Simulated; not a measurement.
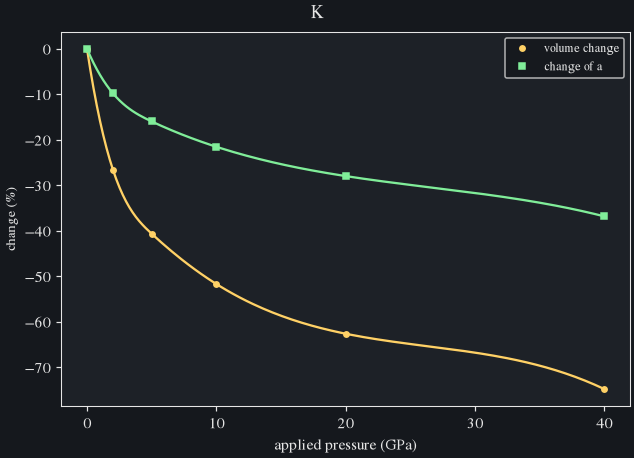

Plotted: volume change and change of a against applied pressure for K, space group Im-3m (No. 229).

Cell as given: a = 4.575 Å, b = 4.575 Å, c = 4.575 Å, α = 109.47°, β = 109.47°, γ = 109.47°; 1 atom.

Calculation: volume, enthalpy and cell of a crystal along a series of hydrostatic pressures at zero temperature, keeping its symmetry; changes are against the given cell; the k mesh follows the cell and the gap; plane waves with PAW datasets, Γ-centred k mesh. Level: PBE, no spin polarisation.

wave cutoff 420 eV; occupations Gaussian; k mesh at zero pressure 12×12×12; smearing width at zero pressure 0.1 eV.

The change of b equals the change of a; the change of c equals the change of a.

> Read off the course of the volume change.

It falls from 0.00 % at applied pressure 0 GPa to −74.78 % at 40 GPa.

> Read off the course of the change of a.

It falls from 0.00 % at applied pressure 0 GPa to −36.82 % at 40 GPa.

The computed values:

```csv
applied pressure (GPa),volume change (%),change of a (%)
0,0.00,0.00
2,-26.53,-9.77
5,-40.64,-15.96
10,-51.69,-21.53
20,-62.62,-27.97
40,-74.78,-36.82
```

Run times: 6 timed runs behind this took 5.8 to 12 s of wall time each (median 8.7 s), on one thread of Arm Neoverse V1 or Arm Neoverse V2. For example: PBE cell relaxation, 10 s. The hosts were shared, so the times are rough. The program was a development build.
